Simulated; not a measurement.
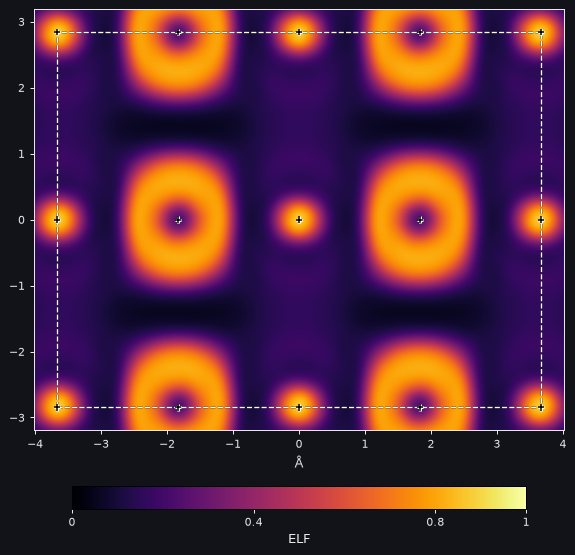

The electron localisation function on a plane through atoms (crosses mark nuclei in the plane).

These are results of DFT PBE, scalar-relativistic, plane waves, PAW, not measurements.

Candidates:
A. Cu₃O₂, a = 4.03 Å, b = 4.03 Å, c = 7.34 Å, α = 90.00°, β = 90.00°, γ = 90.00°. Space group I4/mmm; a point of a scan over the structure, not its minimum; a cell that goes back to a database of computed crystals (as listed there, or changed since), not necessarily the ambient phase; computed without spin polarisation; PAW files of the earlier set (soft_1).
B. Ge (slab), a = 3.86 Å, b = 3.86 Å, c = 28.00 Å, α = 90.00°, β = 90.00°, γ = 120.00°. A point of a scan over the structure, not its minimum; not relaxed (largest force 0.4 eV/Å); PAW files of the earlier set (soft_1).

Which system is this?

Candidate A: Cu₃O₂ on the (11̄0) plane of the conventional cell, which holds Cu and O. Cu–O (1.84 Å): the ELF peaks at about 0.80 in the valence shell of O, 0.6 Å from its nucleus, and is about 0.25 at the midpoint (no shared electron pair shows on this line).

Run times: of two timed runs behind this (PBE single point; inputs of 2 to 5 atoms), the shorter needed 12 s of wall time and the longer 20 s, on 1 to 4 threads of Arm Neoverse V2. The hosts were shared, and the program was a development build.
